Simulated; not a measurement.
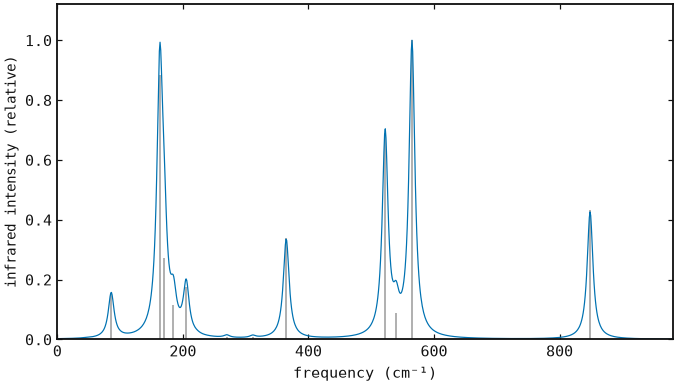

Calculation: infrared-active and silent optical phonons at the zone centre of an insulator with atoms at rest in the given cell, intensity summed over the level, zero macroscopic field, imaginary frequencies are negative; PAW. Level: PBEsol, no spin polarisation.

- wave cutoff: 420 eV
- k mesh: 8×2×8
- occupations: fixed
- pressure: 0 GPa

Structure:
```cif
data_structure
_symmetry_space_group_name_H-M 'P 1'
_symmetry_Int_Tables_number 1
_cell_length_a 3.8383
_cell_length_b 12.9931
_cell_length_c 3.8687
_cell_angle_alpha 90.000
_cell_angle_beta 90.000
_cell_angle_gamma 90.000
_cell_volume 192.94
loop_
_atom_site_label
_atom_site_type_symbol
_atom_site_fract_x
_atom_site_fract_y
_atom_site_fract_z
_atom_site_occupancy
Ta1 Ta 0.00000 0.14617 0.02132 1
Ta2 Ta 0.50000 0.35383 0.97868 1
Ta3 Ta 0.50000 0.64617 0.97868 1
Ta4 Ta 0.00000 0.85383 0.02132 1
O1 O 0.50000 0.18517 0.00197 1
O2 O 0.00000 0.31483 0.99803 1
O3 O 0.00000 0.68517 0.99803 1
O4 O 0.50000 0.81483 0.00197 1
O5 O 0.00000 0.85061 0.50733 1
O6 O 0.50000 0.64939 0.49267 1
O7 O 0.50000 0.35061 0.49267 1
O8 O 0.50000 0.50000 0.99543 1
O9 O 0.00000 0.00000 0.00457 1
O10 O 0.00000 0.14939 0.50733 1
```

**Figure.** Infrared spectrum of the zone-centre phonons for Ta₂O₅, space group Pmmn (No. 59). Lines are broadened by Lorentzians of 11 cm⁻¹ full width; the spectrum is scaled to its strongest line. These are zero-field (TO) frequencies; inactive modes don't show.

The strongest infrared line is at 564.9 cm⁻¹, followed by 163.2 (88 % of it), 522.2 (69 % of it) and 848.6 (43 % of it).

Input file:
```
crystal:
  lattice:
    - [3.8383129748, 0.0, 0.0]
    - [0.0, 12.993093954, 0.0]
    - [0.0, 0.0, 3.8687226883]
  atoms:
    - { symbol: Ta, position: [0.0, 0.1461691994, 0.0213174281] }
    - { symbol: Ta, position: [0.5, 0.3538308006, 0.9786825719] }
    - { symbol: Ta, position: [0.5, 0.6461691994, 0.9786825719] }
    - { symbol: Ta, position: [0.0, 0.8538308006, 0.0213174281] }
    - { symbol: O, position: [0.5, 0.1851698769, 0.0019733569] }
    - { symbol: O, position: [0.0, 0.3148301231, 0.9980266431] }
    - { symbol: O, position: [0.0, 0.6851698769, 0.9980266431] }
    - { symbol: O, position: [0.5, 0.8148301231, 0.0019733569] }
    - { symbol: O, position: [0.0, 0.8506120006, 0.5073277838] }
    - { symbol: O, position: [0.5, 0.6493879994, 0.4926722162] }
    - { symbol: O, position: [0.5, 0.3506120006, 0.4926722162] }
    - { symbol: O, position: [0.5, 0.5, 0.9954325712] }
    - { symbol: O, position: [0.0, 0.0, 0.0045674288] }
    - { symbol: O, position: [0.0, 0.1493879994, 0.5073277838] }
basis:
  ecutwfc: 420
kpoints:
  mp_grid: { grid: [8, 2, 8] }
hamiltonian:
  xc: pbesol
scf:
  occupations: { method: fixed }
output:
  eigenvalues: true
phonons:
  method: dfpt
  dielectric: true
  rigid_motions: translations
```

Launched with:
```bash
dft run input.yaml --threads 4 --pin off --max-ram 12288MiB --backend cpu --events-out ev --progress --plain --runs-dir out
```

Cost: the PBEsol phonon run behind this took 19 min on 4 threads of Arm Neoverse N1, with a peak memory of 4 GiB. The host was shared, so the time is rough. The program was a development build.
